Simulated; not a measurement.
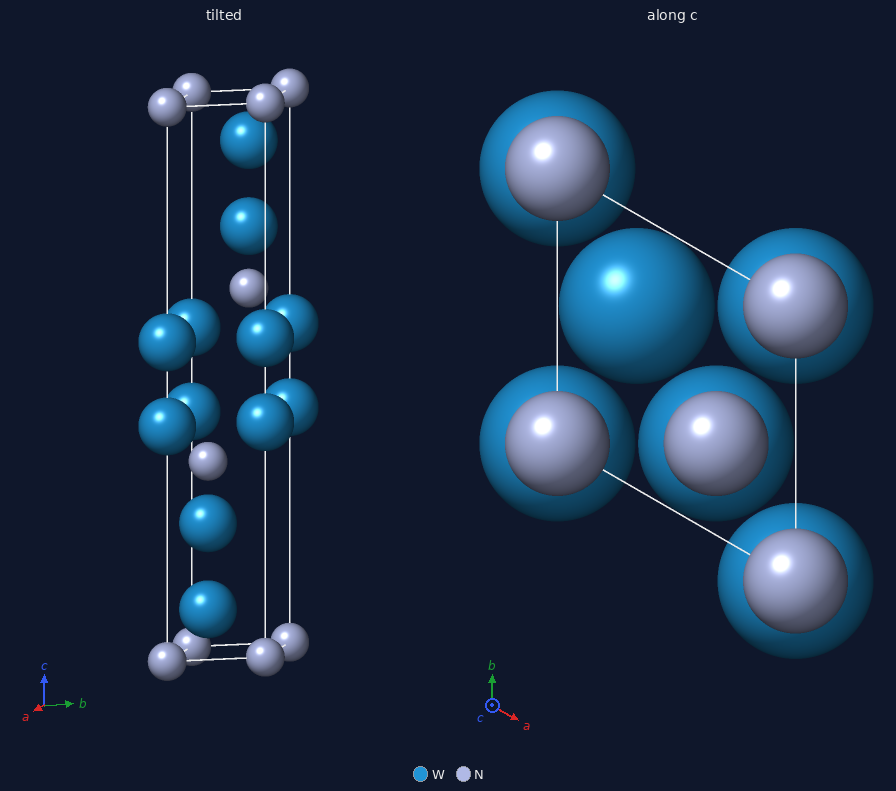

A spheres-only rendering, viewed slightly off an axis and along the c axis. Thin lines show the conventional unit cell, with boundary atoms drawn in all their periodic places.

W2N, space group P-3m1 (No. 164), a = 2.95 Å, b = 2.95 Å, c = 16.18 Å, α = 90.00°, β = 90.00°, γ = 120.00°.

All computed values are from DFT PBE, scalar-relativistic, plane waves, PAW. Settings: an energy cutoff of 420 eV, 18×18×4 k-points, Gaussian smearing of 0.15 eV, no spin polarisation.

**Is the electronic structure metallic or gapped?**

No gap: in this calculation bands cross the Fermi level.

**Which way would the volume go on relaxing?**

The computed pressure is 9.8 GPa (compressed: it would expand). The stress isn't hydrostatic: its largest component is 42.0 GPa in size.

Starting structure: a structure listed in the Materials Project. The cell was then strained or its atoms displaced on purpose. A calculation with the program used it as input.

At this level of theory the run's own cell isn't at rest (compressed, at 10 GPa and forces up to 3.9 eV/Å), so its distances can differ from those at equilibrium, the more so the softer the solid.

Cost: the PBE single point behind this (9 atoms in its input) took 24 s (wall time) on 2 threads of virtual AMD Turin (Zen 5), with a peak memory of 0.92 GiB. Launch command: `dft run input.yaml --threads 2 --pin off --max-ram 5120MiB --backend cpu --events-out ev --progress --plain --runs-dir out`. The host was shared with other jobs. The program was a development build.
